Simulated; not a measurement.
```
CELL_PARAMETERS angstrom
4.25344 0.00000 0.00000
0.00000 4.25344 0.00000
0.00000 0.00000 23.18624
ATOMIC_POSITIONS crystal
Mo 0.00000 0.50000 0.36660
N 0.50000 0.50000 0.37030
Mo 0.50000 0.00000 0.37399
Mo 0.00000 0.00000 0.44663
N 0.00000 0.50000 0.45329
Mo 0.50000 0.50000 0.46172
Mo 0.50000 0.00000 0.53497
N 0.00000 0.00000 0.53491
Mo 0.00000 0.50000 0.54169
Br 0.00000 0.00000 0.64950
```

Relaxed with some atoms or directions held in place (force components of up to 1.5 eV/Å remain); computed without spin polarisation.

Method: DFT PBE, scalar-relativistic, plane waves, PAW.

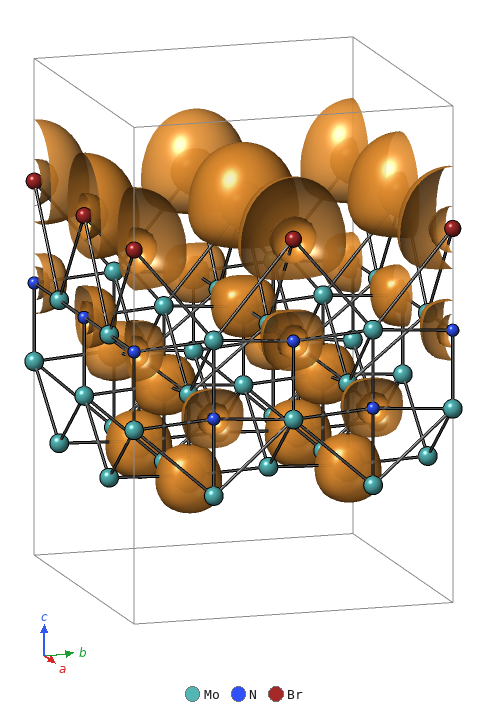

Mo$_{6}$BrN$_{3}$ (slab). Isosurface of the ELF at 0.65 (orange), seen slightly off an axis. Core shells and regions of very low density are left out. Sticks mark near contacts.

Core electrons are frozen (PAW), and the valence fields are smoothed inside the atomic spheres.

> Where are the electrons localised?

The ELF exceeds this value in one region wrapped around Br (its valence shell) and three regions wrapped around N (the valence shell of each), counted in one cell of 10 atoms. Counts are for one cell; the picture repeats the cell along the surface. Profiles from the grid: Mo–N (2.01 Å): the ELF peaks at about 0.80 in the valence shell of N, 0.6 Å from its nucleus, and is about 0.25 at the midpoint. Mo–Mo (2.71 Å): the ELF is about 0.40 at the midpoint.

> Metal or insulator at this level of theory?

It is metallic or semimetallic at this level of theory: no gap opens.

Time and hardware: the PBE relaxation behind this (10 atoms in its input) took 3.9 min of wall time on 2 threads of Arm Neoverse V1, with a peak memory of 0.78 GiB. Command: `dft run input.yaml --threads 2 --pin off --max-ram 5120MiB --backend cpu --events-out ev --progress --plain --runs-dir out`. The host was shared, and the program was a development build.
